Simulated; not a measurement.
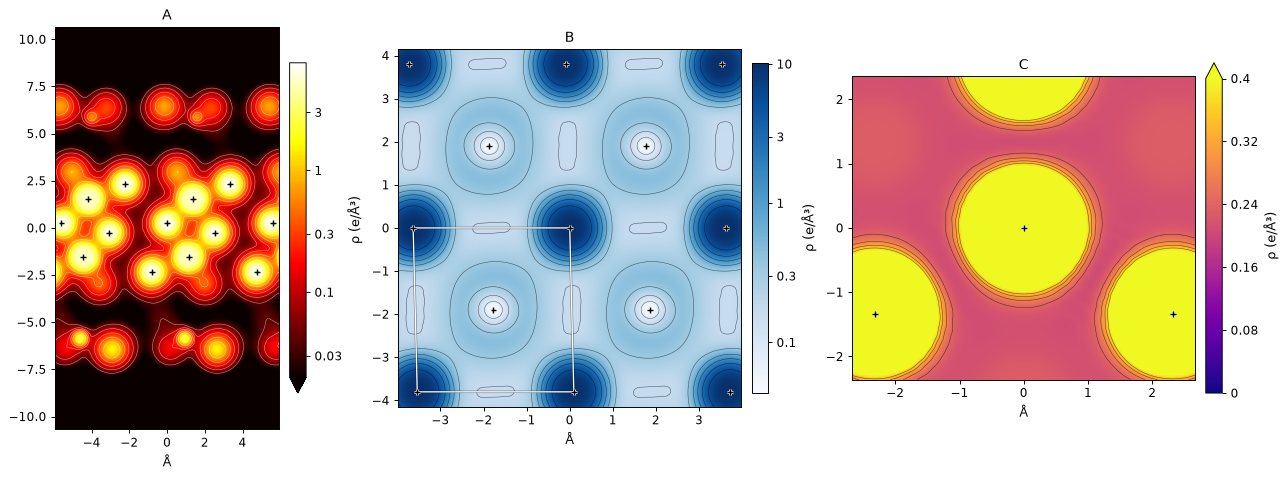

The valence electron density of 3 systems, each on a plane through atoms (crosses mark nuclei in the plane).

All numbers below come from DFT PBEsol, scalar-relativistic, plane waves, PAW.

System 1: LiNbO3 (slab), the (100) plane of the calculation cell, a cut from vacuum to vacuum. 

```
CELL_PARAMETERS angstrom
5.19520 0.00000 0.00000
-2.59760 4.95965 0.00000
0.00000 0.00000 27.49581
ATOMIC_POSITIONS crystal
O 0.86247 0.88582 0.26715
Nb 0.51703 0.79148 0.29330
O 0.24440 0.50300 0.26448
Li 0.19594 0.17416 0.28569
O 0.43223 0.06092 0.32716
O 0.53460 0.68280 0.35937
Li 0.76982 0.52623 0.38137
O 0.90899 0.24259 0.39034
Nb 0.47573 0.95506 0.39609
O 0.08374 0.80898 0.41502
O 0.47032 0.28944 0.42778
Nb 0.06893 0.15374 0.44419
O 0.63717 0.87307 0.45345
Li 0.79104 0.58361 0.48354
O 0.07684 0.40498 0.49074
O 0.10894 0.96657 0.50926
Li 0.39473 0.78794 0.51646
O 0.54860 0.49848 0.54655
Nb 0.11685 0.21781 0.55581
O 0.71545 0.08211 0.57222
O 0.10204 0.56257 0.58498
Nb 0.71005 0.41649 0.60391
O 0.27678 0.12896 0.60966
Li 0.41595 0.84532 0.61863
O 0.65118 0.68875 0.64063
O 0.75355 0.31063 0.67284
Li 0.98983 0.19739 0.71431
O 0.94138 0.86855 0.73552
Nb 0.66874 0.58007 0.70670
O 0.32331 0.48573 0.73285
```

System 2: Ti, the (001) plane of the conventional cell. Space group P6/mmm; a cell that goes back to a database of computed crystals (as listed there, or changed since), not necessarily the ambient phase; computed without spin polarisation.

System 3: TiSi, the (010) plane of the conventional cell. Space group C2/m; a structure from a database of computed crystals, not necessarily the ambient phase; changed on purpose from its base cell (strain +0.0250 x Voigt [0, 0, 0, 0, 1, 0], atoms carried along); computed pressure about −4 GPa in this cell; computed without spin polarisation.

```yaml
crystal:
  lattice:
    - [3.63236, 0.00000, 0.04540]
    - [0.00000, -4.23525, 0.00000]
    - [-0.04755, 0.00000, -3.80393]
  atoms:
    - { symbol: Ti, position: [0.00000, 0.50000, 0.00000] }
    - { symbol: Ti, position: [0.50000, 0.00000, 0.00000] }
    - { symbol: Si, position: [0.00000, 0.00000, 0.50000] }
    - { symbol: Si, position: [0.50000, 0.50000, 0.50000] }
```

Question: Which map belongs to which system?

Answer: Panel A is system 1, LiNbO3: the plane holds O and Nb. Panel B is system 3, TiSi: the plane holds Ti and Si. Ti–Si (2.60 Å): ρ at the midpoint is about 0.31 e/Å³. Panel C is system 2, Ti: the plane holds Ti.

Wall-clock times: PBEsol single point (2 runs, 2 to 3 atoms), 8.9 to 30 s each on one thread; PBEsol relaxation (30 atoms), 18 min on 4 threads. They ran on AMD EPYC 7R43 (Zen 3) or Intel Xeon Platinum 8488C (Sapphire Rapids). Launch command of the longest: `dft run input.yaml --threads 4 --pin off --max-ram 10240MiB --backend cpu --events-out ev --progress --plain --runs-dir out`. The times give a sense of scale, and aren't a controlled comparison. The hosts were shared, so the times are rough. The program was a development build.
